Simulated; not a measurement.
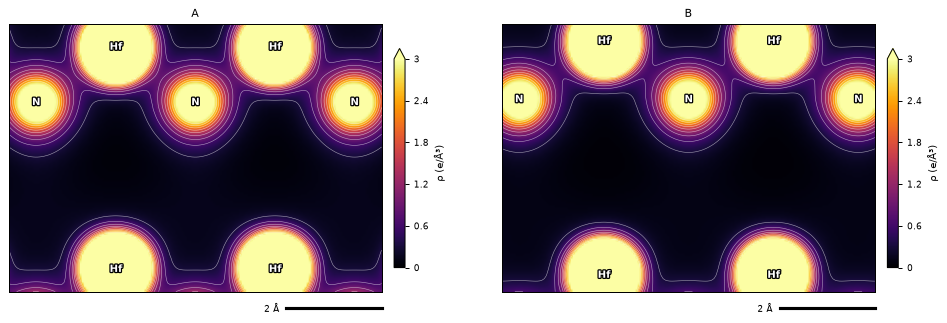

HfN. The valence electron density of two cells that differ in size and shape, on the (101̄) plane of each (indices in the axes of the calculation cell), at one length scale and on one colour scale: B has 15.5 Å³ an atom and A 13.0.

Theory: DFT PBE, scalar-relativistic, plane waves, PAW.

In a PAW calculation such maps are meaningful between the atoms, not at the nuclei.

### What changes from the larger cell to the smaller?

From the larger cell to the smaller, the shortest Hf–N contact goes from 2.16 to 2.04 Å, and the density at its midpoint from 0.68 to 0.92 e/Å³; the pressure goes from −8 to 33 GPa.

Timing: two timed runs behind this (PBE single point; inputs of 2 atoms) needed 42 s of wall time each, on one thread of Intel Xeon at 2.7 GHz. The hosts were shared, so the times are rough. The program was a development build.
